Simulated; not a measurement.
System: LiH, space group Fm-3m (No. 225).

The given structure:
```
Li H
1.0
     0.00000    2.03675    2.03675
     2.03675    0.00000    2.03675
     2.03675    2.03675    0.00000
Li H
1 1
Direct
  0.00000 0.00000 0.00000
  0.50000 0.50000 0.50000
```

Method: plane-wave DFT, no spin polarisation; energies at scaled volumes of the given cell, shape and fractions fixed, counted from the fit's minimum, third-order Birch-Murnaghan fit. Level: PBE0.

- k mesh: 6×6×6
- occupations: Fermi–Dirac
- smearing width: 0.05 eV
- potentials: built-in PAW
- wave cutoff: 420 eV
- density cutoff: 1680 eV

What does the calculation give for the energy and pressure against volume? The volume takes the values 7.9422, 8.1112, 8.2802, 8.4492, 8.6181, 8.7871, 8.9561 Å³/atom.

A third-order Birch–Murnaghan fit gives V0 = 7.96 Å³/atom, B0 = 38.3 GPa and B′ = 3.6. The energy rises from 0.00 meV/atom at volume 7.9422 Å³/atom to 12.50 meV/atom at 8.9561 Å³/atom. The pressure falls from 0.04 GPa at volume 7.9422 Å³/atom to −3.66 GPa at 8.9561 Å³/atom.

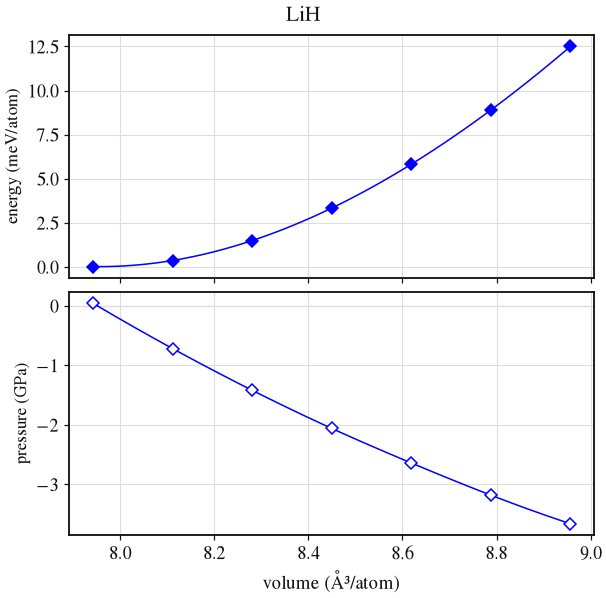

Note: coarse k mesh; the fit and the printed pressures may not fully agree, or the minimum may lie near the end of the range.

Cost: the PBE0 equation of state behind this (2 atoms in its input) took 37 s (wall time) on 2 threads of AMD EPYC 7R13 (Zen 3). The host was shared, and the program was a development build.
